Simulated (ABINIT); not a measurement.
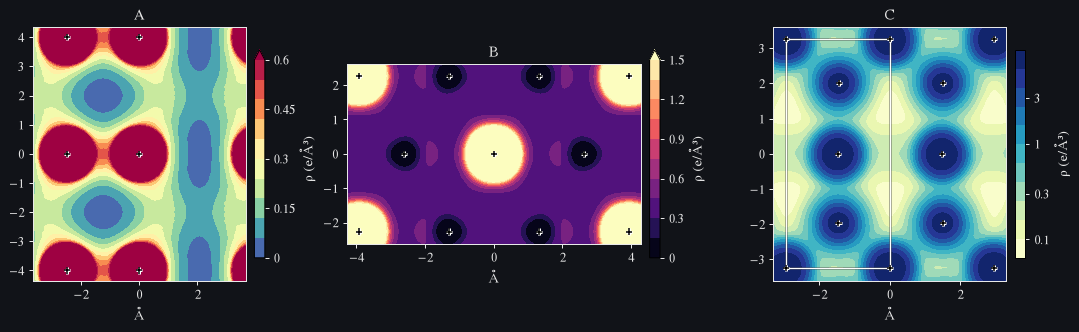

The valence charge density (pseudo) of 3 systems, each on a plane through atoms (crosses mark nuclei in the plane).

The calculation used ABINIT 10.8.3, Kohn-Sham DFT of a periodic cell, PBE, JTH PAW PBE v2.0.

System 1: Ge, the (11̄0) plane of the conventional cell. Space group P6₃/mmc; a cell that goes back to a database of computed crystals (as listed there, or changed since), not necessarily the ambient phase; computed pressure about 2 GPa in this cell.

```
Ge
1.0
     3.99759    0.00000    0.00000
    -1.99879    3.46201    0.00000
     0.00000    0.00000    6.59938
Ge
4
Direct
  0.33333 0.66667 0.93710
  0.66667 0.33333 0.43710
  0.33333 0.66667 0.56290
  0.66667 0.33333 0.06290
```

System 2: Si₂Mo, the (110) plane of the conventional cell. Space group I4/mmm; computed pressure about 2 GPa in this cell.

```yaml
crystal:
  lattice:
    - [3.20000, 0.00000, 0.00000]
    - [0.00000, 3.20000, 0.00000]
    - [0.00000, 0.00000, 7.86100]
  atoms:
    - { symbol: Mo, position: [0.00000, 0.00000, 0.00000] }
    - { symbol: Mo, position: [0.50000, 0.50000, 0.50000] }
    - { symbol: Si, position: [0.00000, 0.00000, 0.66700] }
    - { symbol: Si, position: [0.50000, 0.50000, 0.16700] }
    - { symbol: Si, position: [0.00000, 0.00000, 0.33300] }
    - { symbol: Si, position: [0.50000, 0.50000, 0.83300] }
```

System 3: TiO₂, the (011) plane of the conventional cell. Space group P1; a cell that goes back to a database of computed crystals (as listed there, or changed since), not necessarily the ambient phase; not relaxed (largest force 0.8 eV/Å); computed pressure about 4 GPa in this cell.

```
Ti O
1.0
     0.00000    0.00000    2.95921
     4.59984    0.00000    0.00000
     0.00000    4.59984    0.00000
Ti O
2 4
Cartesian
  4.5669 0.0348 1.4720
  2.2625 2.3488 2.9490
  1.4100 1.3962 1.4689
  0.8706 3.7160 0.0144
  3.6593 0.8931 0.0208
  3.2157 3.2460 1.5089
```

> Match each panel to its system.

Panel A is system 1, Ge: the plane holds Ge. Ge–Ge (2.47 Å): the density is about 0.5 e/Å³ at the midpoint. Panel B is system 2, Si₂Mo: the plane holds Mo and Si. Si–Mo (2.62 Å): the density is about 0.4 e/Å³ at the midpoint. Panel C is system 3, TiO₂: the plane holds Ti and O. Ti–O (1.91 Å): ρ at the midpoint is about 0.82 e/Å³.

Wall times: PBE band structure (3 atoms), 5.5 min; PBE single point (2 runs, 4 to 6 atoms), 2.3 to 14 min each. They ran on one thread of Arm Neoverse V1. Launch command: `abinit run.abi > log 2>&1`. This isn't a like-for-like benchmark. The hosts were shared, so the times are rough.
